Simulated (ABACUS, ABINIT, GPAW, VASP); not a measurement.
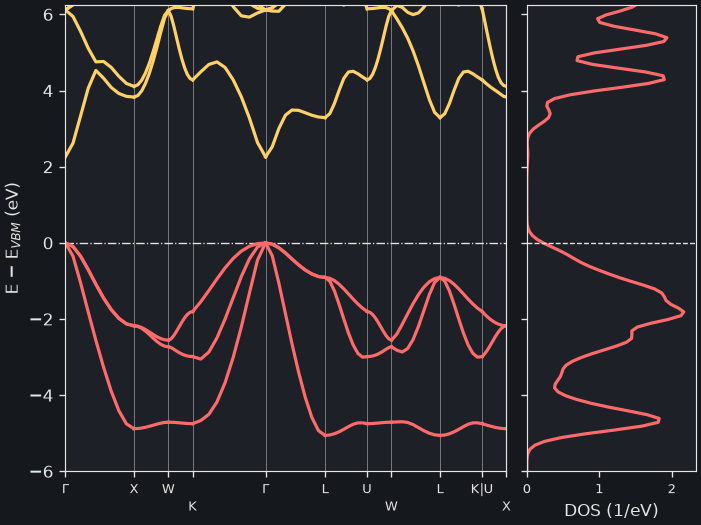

Band structure and density of states. Energies are counted from the top of the valence band. The DOS curve is built from the levels of the k mesh with Gaussians 0.55 eV wide, which also blur the band edges; ripples of that width can come from the mesh.

### Which of these calculations gave it?
A. diamond-type Si, space group Fd-3m, 2 atoms in the primitive cell (cubic a = 5.444 Å); vdW-DF2
B. zincblende BeTe, space group F-43m (No. 216), 2 atoms in the primitive cell (cubic a = 5.540 Å); PBEsol+SOC
C. rocksalt MnS, space group Fm-3m, 2 atoms in the primitive cell (cubic a = 5.209 Å); HCTH407
D. zincblende CdTe, space group F-43m, 2 atoms in the primitive cell (cubic a = 6.410 Å); PBE0

D. A semiconductor. The gap along this path is 2.26 eV and direct: both edges lie at Γ. Three bands meet at the valence-band top at Γ: it is triply degenerate (spin aside). The top valence band spans 2.6 eV and the lowest conduction band 3.8 eV. A face-centred cubic lattice: the path Γ–X–W–K–Γ–L–U–W–L–K|U–X runs through the special points of its Brillouin zone.

Method: PBE0, VASP PAW PBE potentials, release 64 (Cd, Te), no spin polarisation, no spin-orbit coupling, 6×6×6 k mesh, 520 eV cutoff, Gaussian smearing of 0.02 eV (VASP).

The PAW data sets were made with another functional. Spin-orbit coupling is left out, which matters for Te. The cell is at 3 GPa in this functional. The cell was derived from a database entry in an earlier step, so it needn't be the measured one.

Run times: vdW-DF2 band structure in GPAW, 30 s on one thread. The hosts were shared with other jobs, which can slow a run.
